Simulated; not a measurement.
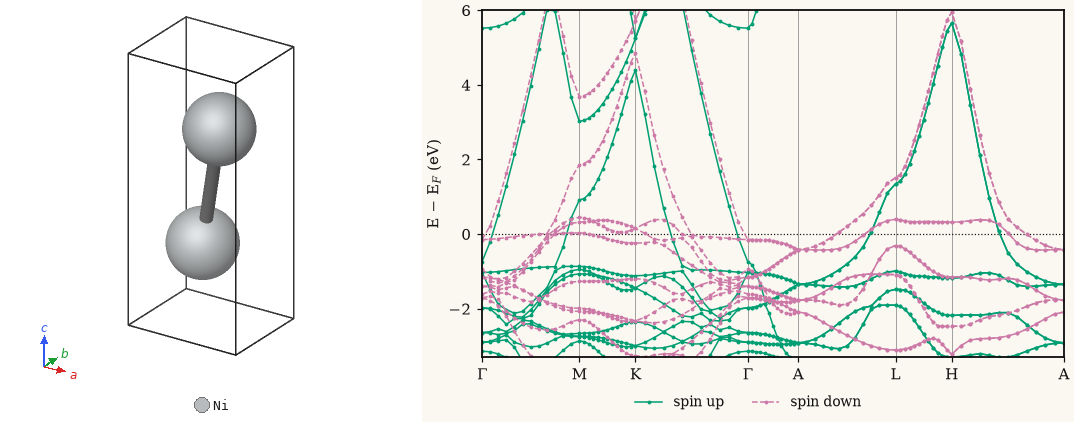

Band structure, beside the structure. Energies are counted from the Fermi level. The path runs straight from each named point to the next.

System: hcp Ni, space group P6_3/mmc (No. 194), 2 atoms in the cell; a = 2.448 Å, c = 4.073 Å (hexagonal axes).

Method: r2SCAN, all-electron LAPW, collinear spin, ferromagnetic start, no spin-orbit coupling, 12×12×7 k mesh, Fermi-Dirac smearing of 0.05 eV.

Question: Metal, semiconductor or insulator?

Answer: A metal: bands cross the Fermi level along this path.

The run ends ferromagnetic, with 1.48 μB a cell. This isn't the form of Ni at room conditions, which is fcc. Bands are joined in order of energy, so crossings between the computed points show as kinks or gaps.

Run time: the r2SCAN band structure behind this (2 atoms in its input) took 45 s of wall time on 2 threads of Arm Neoverse V2, with a peak memory of 0.64 GiB. The host was shared, so the time is rough. The program was a development build.
